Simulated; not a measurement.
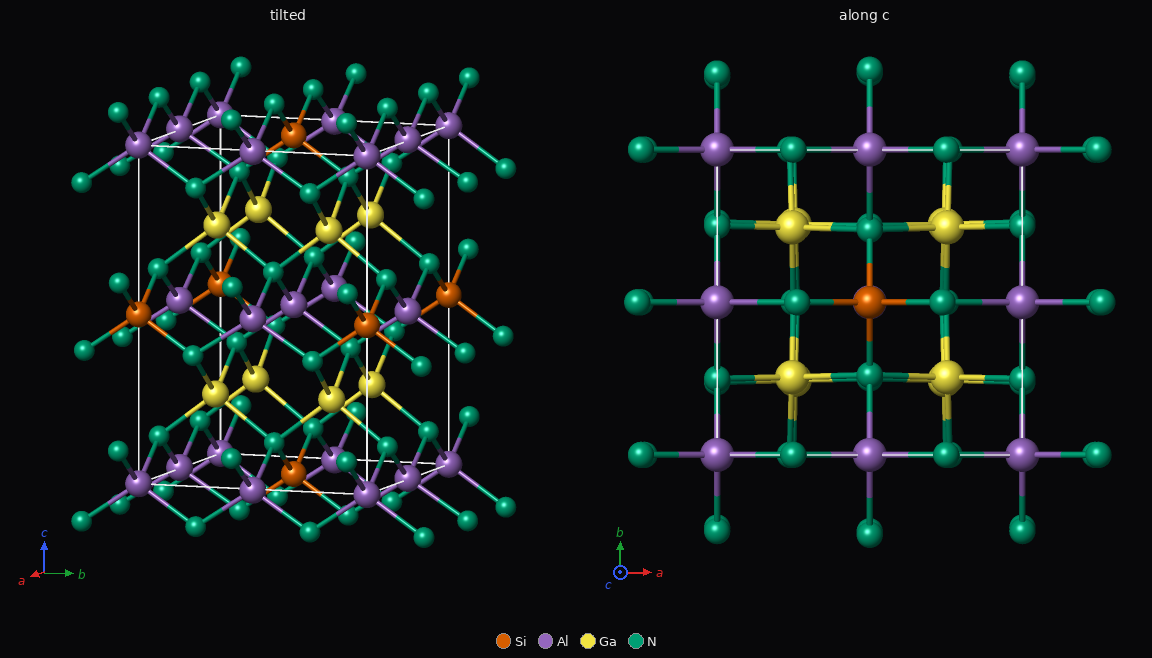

Shown here is a ball-and-stick view of the crystal, taken slightly off an axis and along the c axis. Lines trace the edges of the conventional unit cell. Some neighbours outside the box are added.

What can be read from this drawing?

- The formula is Al₃Ga₄SiN₈.
- The symmetry is that of I-4m2 (No. 119), on a body-centred tetragonal lattice.
- Counting shared atoms by their share gives 6 Al, 8 Ga, 2 Si, 16 N, or 32 atoms.
- Each Si atom is coordinated by four N in a tetrahedral arrangement. The Al atoms are each bonded to four N in a tetrahedral arrangement. Ga bonds to four N in a tetrahedral arrangement. N takes two kinds of site: 8i with two Ga, one Si and one Al in a distorted tetrahedral arrangement; 8i with two Al and two Ga in a tetrahedral arrangement.
- The bonds build a three-dimensional framework.

The cell started as a structure listed in the Materials Project, repeated into a supercell with a point defect put in. The atoms were relaxed in a fixed cell with the program, DFT PBE, scalar-relativistic, plane waves, PAW.

Time and hardware: the PBE relaxation behind this (16 atoms in its input) took 12 s of wall time on 4 threads of Arm Neoverse V1, with a peak memory of 0.6 GiB. Launch command: `dft run input.yaml --threads 4 --pin off --max-ram 8192MiB --backend cpu --events-out ev --progress --plain --runs-dir out`. The host was shared, and the program was a development build.
